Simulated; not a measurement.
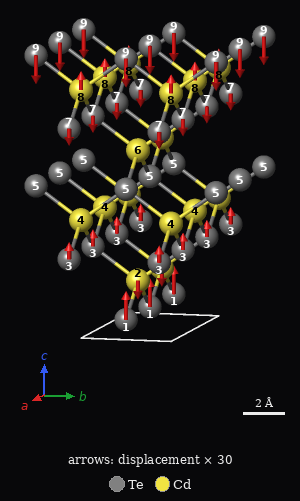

This is a relaxation of a slab of composition Cd4Te5 (cut from the F-43m phase). The starting structure is drawn; red arrows show the displacements, 30 times their true length.

The picture is a ball-and-stick view of the 2 × 1 repeat of the cell, outlined in the plane, without the vacuum, seen slightly off an axis.

Case: (1 0 0) slab, atoms relaxed. The slab is the (1 0 0) face of CdTe.

Theory: DFT PBEsol, scalar-relativistic, plane waves, PAW. Set-up: plane-wave cutoff 420 eV; k-point mesh 6 × 6 × 1; occupations gaussian; smearing width 0.05 eV; no spin polarisation; dipole correction; atoms relaxed in a fixed cell; force threshold 0.02 eV/Å; at most 60 steps.

Which element moves most?

Tellurium: up to 0.048 Å, against 0.032 Å for cadmium.

What did the optimiser do to the structure, and how much energy did it gain?

After 2 accepted moves (3 points after the start) the energy has fallen by 25.4 meV per cell of the calculation. Largest force component: 0.32 eV/Å at the start, 0.014 eV/Å at the end. 1 step only repeated the SCF at the same geometry. The largest moves relative to the structure's centre, 0.048 Å, are those of Te1 and Te9. Te1 goes along the normal (+c). Largest moves by element: Te 0.048 Å, Cd 0.032 Å. The cell doesn't change. Near-neighbour distances that change, for instance: Cd8–Te9 2.810 → 2.765 Å, Cd2–Te3 2.810 → 2.845 Å, Cd6–Te7 2.810 → 2.789 Å, Cd4–Te5 2.810 → 2.815 Å. Among the angles between lasting bonds that change: Cd2–Te1–Cd2 109.5° → 112.2°, Te1–Cd2–Te1 109.5° → 112.2°.

Timing: the PBEsol relaxation behind this (9 atoms in its input) took 12 min of wall time on one thread of Intel Xeon at 2.5 GHz (Skylake/Cascade Lake), with a peak memory of 1.1 GiB. The command was `dft run input.yaml --threads 1 --pin off --max-ram 2560MiB --backend cpu --events-out ev --progress --plain --runs-dir out`. The host was shared with other jobs. The program was a development build.
